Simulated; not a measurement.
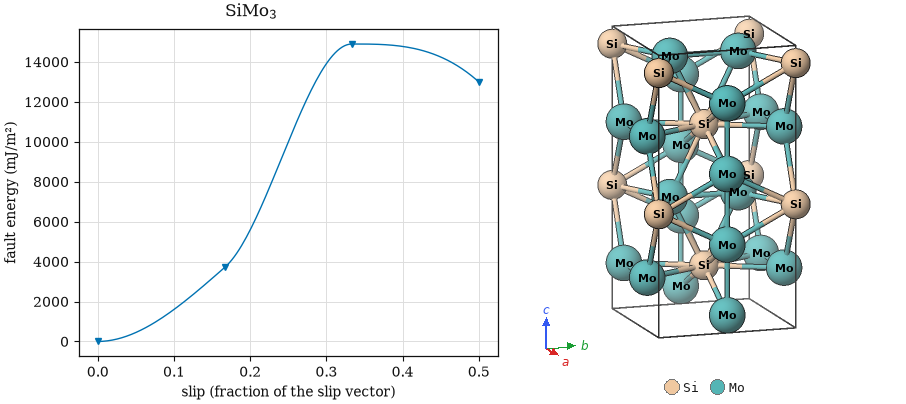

The figure shows the fault energy against slip for SiMo₃, space group Pm-3n (No. 223). The cell is drawn beside the plot.

Starting cell:
```xyz
16
Lattice="0.0000 -4.9065 0.0000 0.0000 0.0000 -4.9065 9.8129 0.0000 0.0000" Properties=species:S:1:pos:R:3 pbc="T T T"
Si    4.2931   -4.9065    0.0000
Si    9.1996   -4.9065    0.0000
Si    1.8399   -2.4532   -2.4532
Si    6.7464   -2.4532   -2.4532
Mo    0.6133   -4.9065   -2.4532
Mo    5.5198   -4.9065   -2.4532
Mo    1.8399   -1.2266    0.0000
Mo    6.7464   -1.2266    0.0000
Mo    3.0665    0.0000   -2.4532
Mo    7.9730    0.0000   -2.4532
Mo    1.8399   -3.6798   -4.9065
Mo    6.7464   -3.6798   -4.9065
Mo    9.1996   -2.4532   -1.2266
Mo    4.2931   -2.4532   -1.2266
Mo    9.1996   -2.4532   -3.6798
Mo    4.2931   -2.4532   -3.6798
```

Calculation: rigid slide of a crystal across a plane by tilting cell vector c, one fault a cell, unrelaxed, by plane-wave density functional theory with PAW datasets, free energies less that of the undisturbed cell; scalar-relativistic. Level: PBE, no spin polarisation.

- wave cutoff: 420 eV
- k mesh: 8×8×4
- occupations: Gaussian
- smearing width: 0.15 eV
- k shift: (0, 0, 0) (mesh steps)
- start: relaxed
- height of the cut: 0 (fraction of cell vector c)
- slip vector: (1, -1) (multiples of cell vectors a and b)

From this curve and the settings, what does the calculation give for the shear traction at the same points?

The shear traction goes from 0 GPa at slip 0.0000 to 0 GPa at 0.5000, not monotonically, with a high of 107 GPa at 0.3333.

```csv
slip (fraction of the slip vector),shear traction (GPa)
0.0000,0
0.1667,59
0.3333,107
0.5000,0
```

Note: atoms far too close at some points of the scan.

Run times: 4 of the runs behind this (PBE single point; inputs of 16 atoms) needed 36 s to 3.3 min of wall time each, on 2 threads of virtual AMD Turin (Zen 5). Launch command: `dft run input.yaml --threads 2 --pin off --max-ram 5120MiB --backend cpu --events-out ev --progress --plain --runs-dir out`. The hosts were shared, and the program was a development build.
